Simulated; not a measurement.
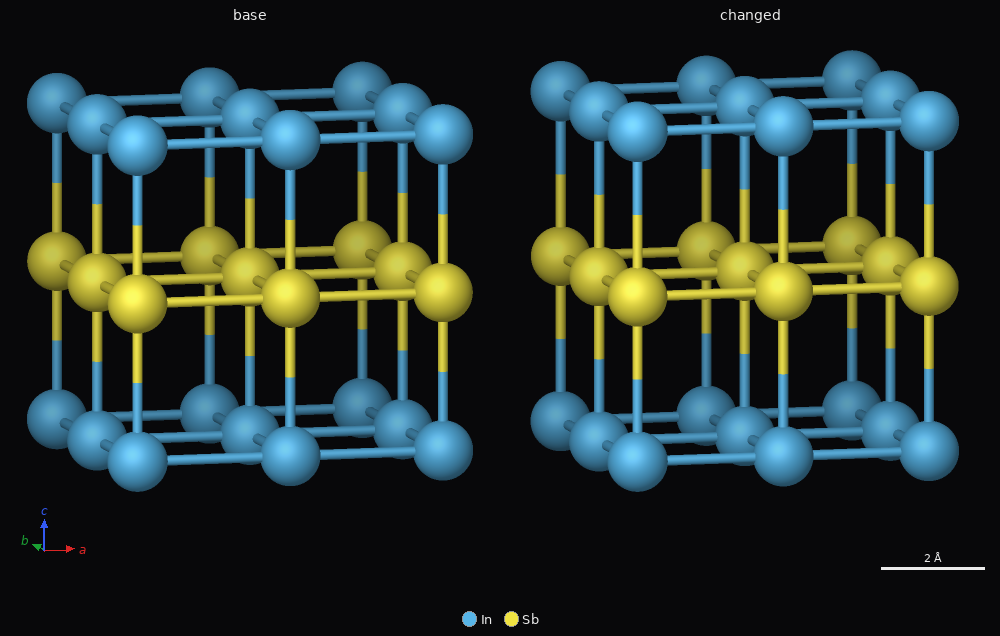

Left: a symmetric starting cell of InSb. Right: the same structure after one change, at the same scale. The picture is a ball-and-stick view of the cell of the calculation, repeated 2 × 2 × 1 with one cell outlined, seen slightly off an axis.

These are results of an electronic-structure code, DFT PBE, scalar-relativistic, plane waves, PAW, not measurements. Set-up: plane-wave cutoff 420 eV; k-point mesh 14 × 14 × 8; occupations gaussian; smearing width 0.1 eV; no spin polarisation.

What was changed?

Answer. The cell is strained by +4.4 % along c and −4.6 % across it (volume −5.0 %), the atoms keeping their fractional coordinates. No relaxation follows. The starting cell wasn't computed here and needn't be at equilibrium, so the pressure needn't be due to the change alone.

And its effect?

Answer. Near-neighbour distances before and after: In–In 3.077 → 2.935 Å, Sb–Sb 3.077 → 2.935 Å, In–Sb 3.108 → 3.244 Å. The space group stays P4/mmm (No. 123). The pressure is 4.4 GPa (not all of it need come from the change, since the unchanged cell can be under pressure at this level too). The principal stresses (compression positive) are −2.2 GPa along c and 7.7 GPa across it. All forces vanish by symmetry.

Time and hardware: the PBE single point behind this (2 atoms in its input) took 16 s of wall time on one thread (processor not recorded). Launch command: `dft run input.yaml --threads 1 --pin off --max-ram 1331MiB --backend cpu --events-out ev --progress --plain --runs-dir out`. The program was a development build.
